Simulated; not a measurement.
CdTe and related structures: several calculations on one system

### Relaxation

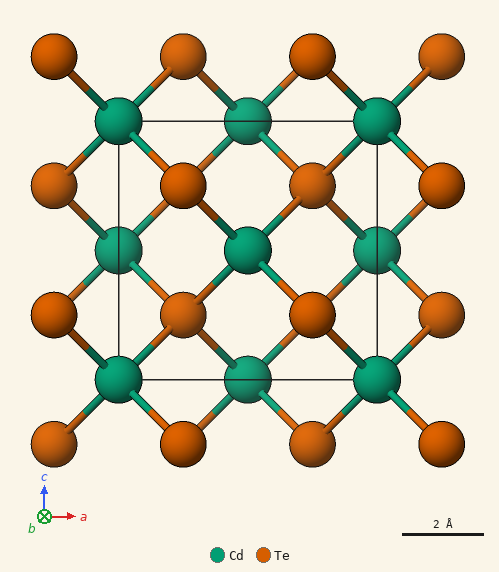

Starting structure of crystalline CdTe (set up in F-43m). Style: ball-and-stick. Shown: the conventional cell (4 times the calculation's cell), along the b axis. Lengths and directions refer to the drawn axes.

The calculation used DFT PBEsol, scalar-relativistic, plane waves, PAW.

Input file:
```yaml
crystal:
  lattice:
    - [0.0, 3.205, 3.205]
    - [3.205, 0.0, 3.205]
    - [3.205, 3.205, 0.0]
  atoms:
    - { symbol: Cd, position: [0.0, 0.0, 0.0] }
    - { symbol: Te, position: [0.75, 0.75, 0.75] }
basis:
  ecutwfc: 420
kpoints:
  mp_grid: { grid: [8, 8, 8] }
hamiltonian:
  xc: pbesol
scf:
  occupations: { method: gaussian, width: 0.02 }
output:
  forces: true
  stress: true
  eigenvalues: true
  write_density: true
  write_potential: true
  elf: true
  volumetric_format: npy
relax:
  adjacent_minimum: "off"
  f_tol: 0.005
  max_steps: 80
  cell: { stress_tol: 0.05 }
```

Launched with:
```bash
dft run input.yaml --threads 1 --pin off --max-ram 2560MiB --backend cpu --events-out ev --progress --plain --runs-dir out
```

Question: Predict the outcome.

Answer: Over 3 accepted moves (4 points after the start) the energy falls by 6.2 meV per atom. All forces vanish by symmetry, so only the cell relaxes. The pressure goes from 1.67 to 0.00 GPa. At 1 point the geometry stayed and the basis and grid were re-selected for the new cell (energy shift of 0.2 meV per atom at most each time). The atoms keep their places relative to the cell (all moves are under 0.005 Å). The drawn cell changes as follows: a = b = c 6.410 → 6.489 Å (+1.2 %); the volume changes by +3.8 %. Some distances before and after: Cd1–Te2 2.776 → 2.810 Å. The space group stays F-43m (No. 216).

The end point in the same view:

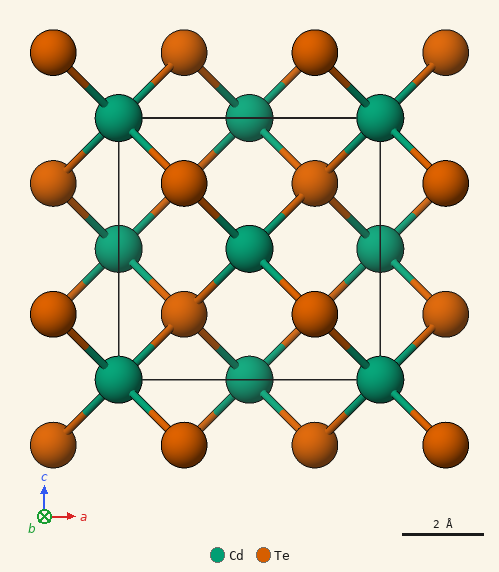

### Relaxation

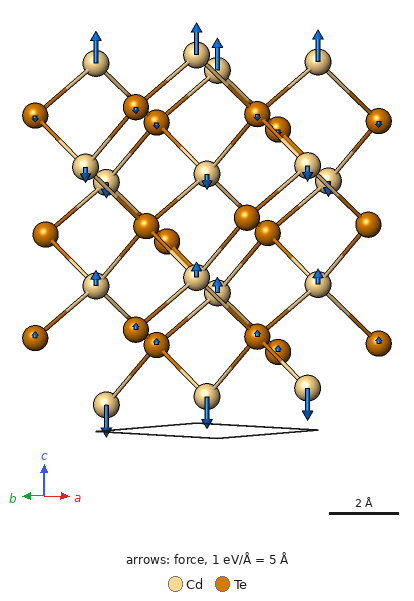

Starting geometry of a slab of composition Cd₄Te₃ (cut from the F-43m phase) with the computed forces as blue arrows. The picture is a ball-and-stick view of the cell of the calculation, outlined in the plane, without the vacuum, seen from a free direction.

Case: (1 0 0) slab, atoms relaxed. The slab is the (1 0 0) face of CdTe.

These are results of DFT PBEsol, scalar-relativistic, plane waves, PAW, not measurements.

Input file:
```yaml
crystal:
  lattice:
    - [4.5886584767, 0.0, 0.0]
    - [0.0, 4.5886584767, 0.0]
    - [0.0, 0.0, 24.7340145762]
  atoms:
    - { symbol: Cd, position: [0.5, 0.5, 0.3032261494] }
    - { symbol: Te, position: [0.5, 0.0, 0.368817433] }
    - { symbol: Cd, position: [0.0, 0.0, 0.4344087165] }
    - { symbol: Te, position: [0.0, 0.5, 0.5] }
    - { symbol: Cd, position: [0.5, 0.5, 0.5655912835] }
    - { symbol: Te, position: [0.5, 0.0, 0.631182567] }
    - { symbol: Cd, position: [0.0, 0.0, 0.6967738506] }
basis:
  ecutwfc: 420
kpoints:
  mp_grid: { grid: [6, 6, 1] }
hamiltonian:
  xc: pbesol
scf:
  occupations: { method: gaussian, width: 0.05 }
output:
  forces: true
  eigenvalues: true
  write_density: true
  write_potential: true
  elf: true
  volumetric_format: npy
relax:
  adjacent_minimum: "off"
  f_tol: 0.02
  max_steps: 60
efield:
  axis: 3
  dipole_correction: true
  ramp_width: 0.04
```

Run as
```bash
dft run input.yaml --threads 1 --pin off --max-ram 2560MiB --backend cpu --events-out ev --progress --plain --runs-dir out
```

**Is this structure relaxed? If not, where do the atoms go?**

It isn't relaxed: the largest force vector, on Cd atoms, is 0.19 eV/Å. The final displacements follow the starting forces only in part (cosine between the two patterns 0.69). The energy falls by 18.1 meV per cell of the calculation in 3 geometry steps. The largest force component goes from 0.19 to 0.00059 eV/Å. The largest moves relative to the structure's centre, 0.11 Å, are those of Cd1 and Cd7. Cd1 goes along the normal (−c). Largest moves by element: Cd 0.11 Å, Te 0.05 Å. The cell stays as it was. Near-neighbour distances that change, for instance: Cd1–Te2 2.810 → 2.846 Å, Cd5–Te6 2.810 → 2.832 Å, Cd3–Te4 2.810 → 2.816 Å. Bond angles that change, for instance: Cd7–Te6–Cd7 109.5° → 107.4°, Te6–Cd7–Te6 109.5° → 107.4°. The run took 4.1 min on 1 thread of Arm Neoverse V2, with other jobs on the host, peak memory 0.87 GiB.

### A change

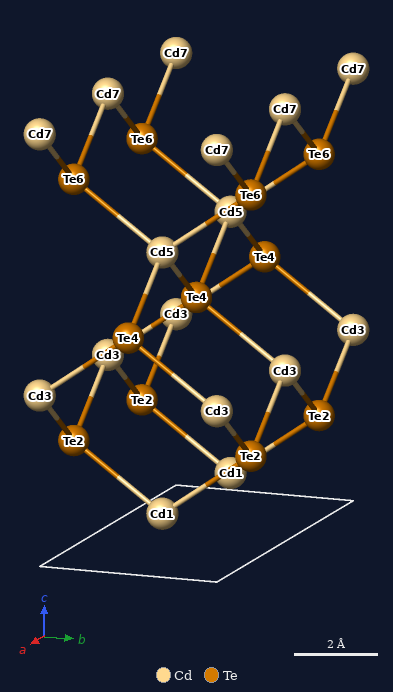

The starting point is a (1 0 0) slab of CdTe as cut from the relaxed bulk. A ball-and-stick model of the 2 × 1 repeat of the cell, outlined in the plane, without the vacuum, seen slightly off an axis.

Theory: DFT PBEsol, scalar-relativistic, plane waves, PAW. Set-up: plane-wave cutoff 420 eV; occupations gaussian; no spin polarisation. The k-mesh is chosen for each cell (8×8×8, 6×6×1). Smearing widths differ between the runs.

Now this is done to it. The atoms of the slab are relaxed at the bulk's in-plane cell.

**Predict the response.**

The slab isn't stoichiometric; relaxing it gains 0.007 J/m². The top spacing, between the Cd and Te planes, goes from 1.62 to 1.68 Å (+3.8 %), the bottom one (Cd to Te) from 1.62 to 1.68 Å (+3.8 %). The cell stays as it was. The largest moves relative to the structure's centre, 0.11 Å, are those of Cd1 and Cd7. Cd1 goes along the normal (−c). Largest moves by element: Cd 0.11 Å, Te 0.05 Å. Among the bonded contacts that change: Cd–Te 2.810 → 2.816 to 2.846 Å.

Drawn alike, the variant:

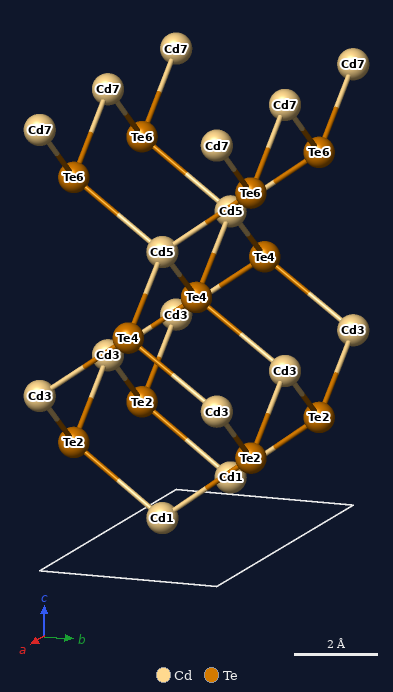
